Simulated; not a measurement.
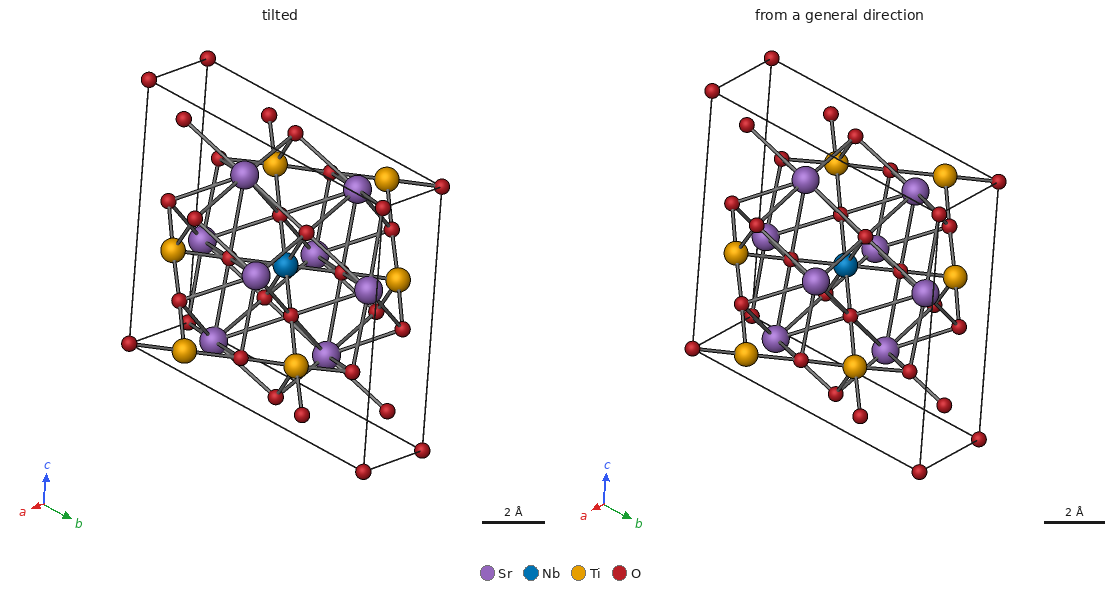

The image is a ball-and-stick drawing of a crystal, viewed slightly off an axis and from a general direction. The supercell is drawn as a box. The host is SrTiO$_{3}$, in a cell of 35 sites, and the cell is neutral.

How does this supercell depart from the perfect host?

Niobium on a titanium site (a substitutional impurity). It is bonded to six O in an octahedral arrangement at about 2.0 Å.

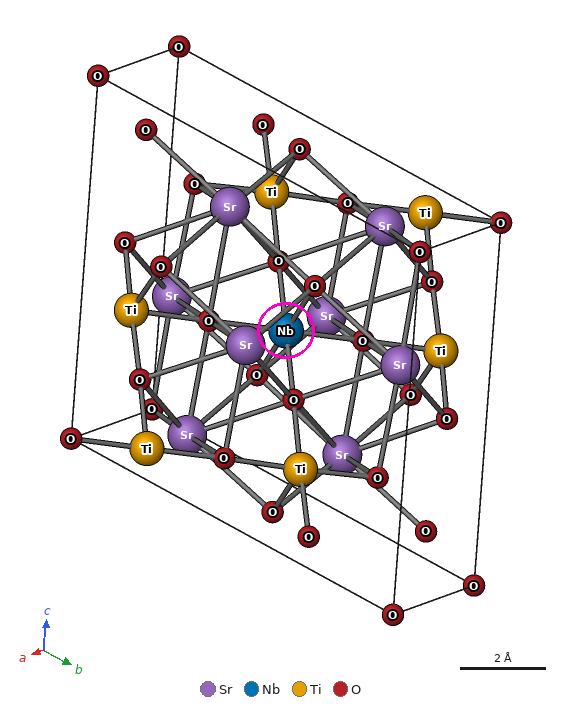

The same cell with a ring at the defect's site.

The atoms were relaxed in the host's cell with DFT PBEsol, scalar-relativistic, plane waves, PAW.

Run time: the PBEsol relaxation behind this (35 atoms in its input) took 2.6 min on 8 threads of Arm Neoverse V2, with a peak memory of 2.7 GiB. The machine was shared, so the time is rough. The program was a development build.
